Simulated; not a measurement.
# Energy of BN along a shift of atoms along one path

System: BN (Fmm2, 2 atoms in the cell).
Method: DFT LDA, scalar-relativistic, plane waves, PAW, no spin polarisation.

The 5 runs differ only in the geometry, by a shift of atoms along one path in a fixed cell. The shift s is measured from run 3: B1 moves along the Cartesian direction (0.00, 0.00, −1.00). The structure derives from a Materials Project entry.

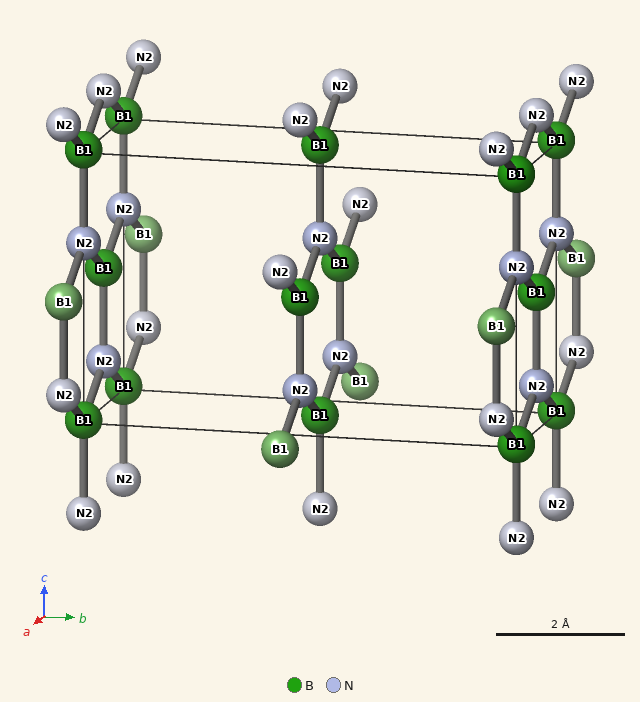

Figure 1. The structure of run 3 (ball-and-stick view of the cell 4 times as large as that of the calculation, set on its symmetry axes, seen slightly off an axis; neighbours outside the cell are drawn fainter; atoms are numbered from 1 in the order of the input).

### Input of run 3
```yaml
crystal:
  lattice:
    - [0.0, 3.49531583, 2.16609124]
    - [1.2516321, 0.0, 2.16609124]
    - [1.2516321, 3.49531583, 0.0]
  atoms:
    - { symbol: B, position: [0.0115901768, 0.0115901768, 0.9884098232] }
    - { symbol: "N", position: [0.66665134, 0.66665134, 0.33334866] }
basis:
  ecutwfc: 420
kpoints:
  mp_grid: { grid: [12, 12, 12] }
hamiltonian:
  xc: lda
scf:
  occupations: { method: gaussian, width: 0.05 }
output:
  forces: true
  stress: true
  eigenvalues: true
```

Run 4 differs from it as follows:
```diff
-    - { symbol: B, position: [0.0115901768, 0.0115901768, 0.9884098232] }
+    - { symbol: B, position: [-0.0114928768, -0.0114928768, 1.0114928768] }
```

### Results, with one run withheld

```csv
run,shift s of B1 (Å),"free energy per atom, from the lowest run given (meV)",pressure (GPa),gap on the mesh (eV),force along the path (eV/Å)
1,−0.1000,171.77,2.67,3.67,4.758
2,−0.0500,67.98,−0.98,4.14,3.490
3,0.0000,0.00,−3.37,4.01,1.896
4,0.1000,?,?,?,?
5,0.1500,90.74,−0.08,3.02,−4.832
```

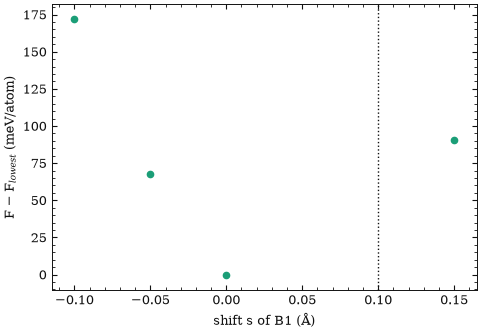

Figure 2. Free energy per atom of the runs given; the dotted line marks run 4.

Estimate the energy of run 4 from the others.

A quadratic polynomial in the coordinate, fitted to the 4 runs given, misses them by at most 3.31 meV per atom. With x = s − 0.0000, it reads F = 2.205 − 789.82 x + 9190.6 x² (meV per atom). At run 4 it gives 15.13 meV per atom, and the run itself gives 3.19. The slope of the fit gives a force −dF/ds of −2.097 eV/Å along the path (summed over the atoms that move), and the printed forces give −2.239 eV/Å. The fit has its minimum at s = 0.0430 Å. The gap on the mesh lies between 3.02 eV (run 5) and 4.14 eV (run 2); run 4 has 3.35 eV. These are gaps of this functional on this mesh, which can miss the band edges; they aren't the measured gap.

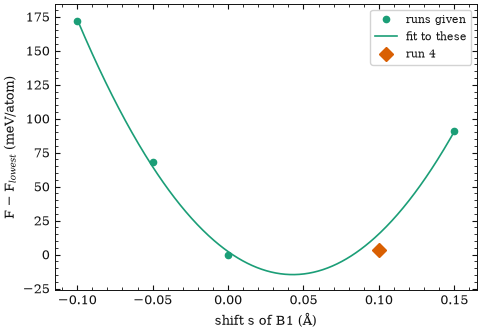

Figure 3. The fit and the withheld run.

### Output, shortened to warnings, some set-up lines, iterations and results (run 4)
```
Basis set: ecut = 420 eV, 365 PW (Γ)
Symmetry: 4 space group operations
k-points: 280 of 1728 (time reversal used)
Initial density: superposition of atomic densities (neutral atoms: chi_scale 0, normalization atom), corrected by the library's trained network
[...]
SCF iter   1: F=—  HF=-526.283379 eV  |F-HF|=—  |Δ(HF+E_count)|=         —  Δρ=8.84e-3  dr2=1.34e-2  ethr=1.77e-3  ⟨swp⟩=4.0  Hψ=14595  notcnv=0
SCF iter   2: F=—  HF=-526.280403 eV  |F-HF|=—  |Δ(HF+E_count)|=   2.98e-3  Δρ=4.23e-3  dr2=1.58e-3  ethr=1.68e-4  ⟨swp⟩=2.4  Hψ=5804  notcnv=0
SCF iter   3: F=—  HF=-526.279940 eV  |F-HF|=—  |Δ(HF+E_count)|=   4.62e-4  Δρ=1.58e-3  dr2=1.91e-4  ethr=1.98e-5  ⟨swp⟩=2.8  Hψ=3602  notcnv=0
SCF iter   4: F=—  HF=-526.279892 eV  |F-HF|=—  |Δ(HF+E_count)|=   4.85e-5  Δρ=2.29e-4  dr2=4.51e-6  ethr=2.39e-6  ⟨swp⟩=1.0  Hψ=2256  notcnv=0
SCF iter   5: F=—  HF=-526.279891 eV  |F-HF|=—  |Δ(HF+E_count)|=   3.96e-7  Δρ=2.73e-5  dr2=6.34e-8  ethr=5.64e-8  ⟨swp⟩=1.9  Hψ=3109  notcnv=0
SCF iter   6: F=-526.279891 eV  HF=-526.279891 eV  |F-HF|=1.88e-9  |Δ(HF+E_count)|=   4.87e-9  Δρ=6.28e-6  dr2=2.94e-9  ethr=7.93e-10  ⟨swp⟩=2.5  Hψ=8983  notcnv=0
SCF 1 converged in 6 iterations: F = -526.279891 eV  dr2 = 2.94e-9
SCF converged after 6 iterations
Free energy (F): -526.279891 eV
Harris-Foulkes:  -526.279891 eV  (|F-HF|=1.88e-9)
Internal energy: -526.279891 eV  (E = F + TS)
E sigma→0 (E₀):  -526.279891 eV
Fermi energy:    5.682181 eV
--- Per-component energies (eV) ---
  E_band       = -25.074990
  E_kinetic    = 182.928659
  E_local      = -374.796639  (includes V_loc(G=0)·N_el)
  E_nonlocal   = 59.926699
  E_hartree    = 122.353141
  E_xc         = -90.979094
  E_vxc        = -113.444497  (∫ρ·V_xc dr)
  E_paw        = -191.768167  (= ΣΔE_a)
  E_vpaw       = -24.395010  (= ΣTr[D̂ρ^β])
  E_aug_tail   = 0.000095  (compensation charges beyond the density's cutoff)
  E_ewald      = -234.070464
  E_core_change = 0.125878  (= ΣΔE_core)
  E_smearing   = -0.000000  (= −TS)
  E_closure    = 0.000000  (closes the sum)
  Σ components = -526.279891   (vs F -526.279891, Δ=0.00e0)
--- Forces (eV/Å), atoms counted from 1 ---
  atom   1  B     -0.00000000     0.00000000     2.23860752
  atom   2  N      0.00000000    -0.00000000    -2.23861371
  max |Σ_I F_I| component: 6.20e-6 eV/Å
--- Stress (GPa, compression-positive) ---
       -9.970663       0.000000       0.000000
        0.000000      -1.061773      -0.000000
        0.000000      -0.000000       1.353472
  P = ⅓ Tr σ = -3.2263 GPa (-32.263 kbar)
```

Cost: 5 timed runs behind this (LDA single point; inputs of 2 atoms) needed 4.1 to 5.9 s of wall time each (median 4.2 s), on one thread (processor not recorded). The program was a development build.
